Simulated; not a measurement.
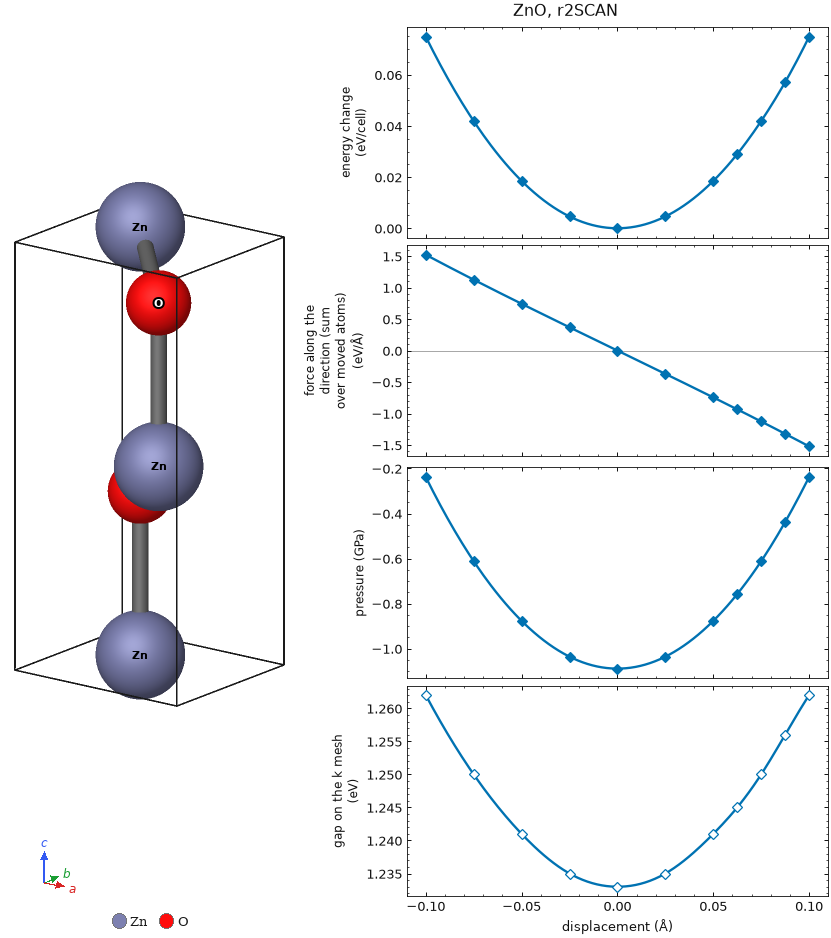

The figure shows the energy change, force along the direction (sum over moved atoms), pressure and gap on the k mesh against displacement for ZnO, space group P6_3mc (No. 186). The cell is drawn beside the plot.

Structure:
```yaml
crystal:
  lattice:
    - [3.24940, 0.00000, 0.00000]
    - [-1.62470, 2.81406, 0.00000]
    - [0.00000, 0.00000, 5.20380]
  atoms:
    - { symbol: Zn, position: [0.33333, 0.66667, 0.00000] }
    - { symbol: Zn, position: [0.66667, 0.33333, 0.50000] }
    - { symbol: O, position: [0.33333, 0.66667, 0.38210] }
    - { symbol: O, position: [0.66667, 0.33333, 0.88210] }
```

Method: all atoms of one element of a crystal moved along a line, all else fixed, by plane-wave density functional theory with PAW datasets, free energies less that of the undisturbed cell, pressure positive in compression; scalar-relativistic. Level: r2SCAN, no spin polarisation.

```csv
setting,value
wave cutoff,500 eV
k mesh,12×12×6
occupations,Gaussian
smearing width,0.05 eV
k shift,"(0, 0, 0) (mesh steps)"
start,as given
moved element,O
direction,"(0.7071, -0.7071, 0) (Cartesian unit vector)"
```

The points at displacement −0.075, −0.025, 0.05 and 0.1 follow from computed ones by symmetry.

### Is the given structure stable along this path?

Yes: the energy rises on both sides of the starting structure, which is therefore a minimum along this path.

### Read off the course of the force along the direction (sum over moved atoms).

It falls from 1.52 eV/Å at displacement −0.1000 Å to −1.52 eV/Å at 0.1000 Å, and changes sign near 0.000 Å.

### What does the pressure do across the range?

It goes from −0.238 GPa at displacement −0.1000 Å to −0.238 GPa at 0.1000 Å, not monotonically, with a low of −1.089 GPa at 0.0000 Å.

Limits of the calculation: reference crystal is not relaxed.

Cost: 7 of the runs behind this (r2SCAN single point; inputs of 4 atoms) needed 11 s to 1.8 min of wall time each (median 85 s), on 1 to 2 threads of Arm Neoverse V1 or Arm Neoverse V2. Launch command of the longest: `dft run input.yaml --threads 1 --pin off --max-ram 2560MiB --backend cpu --events-out ev --progress --plain --runs-dir out`. The hosts were shared, and the program was a development build.
